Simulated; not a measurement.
```xyz
20
Lattice="12.2554 0.0000 0.0050 0.0000 3.0391 0.0000 -1.3884 0.0000 5.6400" Properties=species:S:1:pos:R:3 pbc="T T T"
Ga    0.0059    0.0000    4.4830
Ga    6.1336    1.5196    4.4855
Ga    4.7334    1.5196    1.1594
Ga   10.8611    0.0000    1.1619
Ga    1.5087    1.5196    1.7744
Ga    7.6363    0.0000    1.7769
Ga    3.2306    0.0000    3.8680
Ga    9.3583    1.5196    3.8705
O     1.8609    0.0000    0.6165
O     7.9886    1.5196    0.6190
O     2.8784    1.5196    5.0260
O     9.0061    0.0000    5.0285
O     1.3420    0.0000    3.1791
O     7.4696    1.5196    3.1816
O     3.3973    1.5196    2.4634
O     9.5250    0.0000    2.4659
O     5.7263    0.0000    1.4476
O    11.8540    1.5196    1.4501
O    -0.9870    1.5196    4.1949
O     5.1406    0.0000    4.1974
```

Space group C2/m.

Method: DFT r2SCAN, scalar-relativistic, plane waves, PAW.

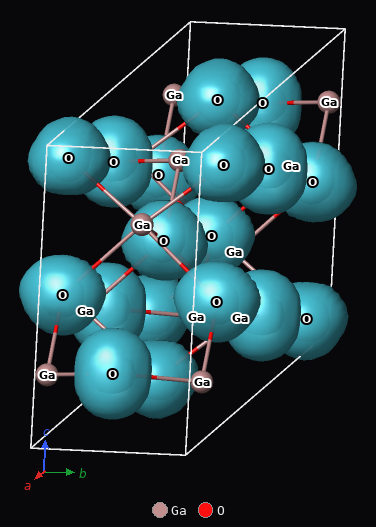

Ga₂O₃. Isosurface of the ELF at 0.75 (cyan), seen slightly off an axis. Only the valence region is drawn (cores and ρ < 0.01 e/Å³ removed). Sticks mark near contacts.

In a PAW calculation such maps are meaningful between the atoms, not at the nuclei.

> What do the ELF domains correspond to?

At this value the surface marks out twelve regions wrapped around O (the valence shell of each), counted in one cell of 20 atoms. Any copies at cell faces, edges or corners count once.

Values along some short contacts:
Ga–O (1.83 Å): the ELF peaks at about 0.80 in the valence shell of O, 0.6 Å from its nucleus, and is about 0.40 at the midpoint. Ga–O (1.94 Å): the ELF peaks at about 0.85 in the valence shell of O, 0.6 Å from its nucleus, and is about 0.35 at the midpoint.

> Metal or insulator at this level of theory?

It is gapped, with a Kohn–Sham gap of 3.1 eV at the computed k-points, an upper bound to the gap of this method.

Cost: the r2SCAN cell relaxation behind this (10 atoms in its input) took 93 s (wall time) on 4 threads of Intel Xeon Platinum 8375C (Ice Lake), with a peak memory of 0.91 GiB. Launch command: `dft run input.yaml --threads 4 --pin off --max-ram 16384MiB --backend cpu --events-out ev --progress --plain --runs-dir out`. The host was shared, and the program was a development build.
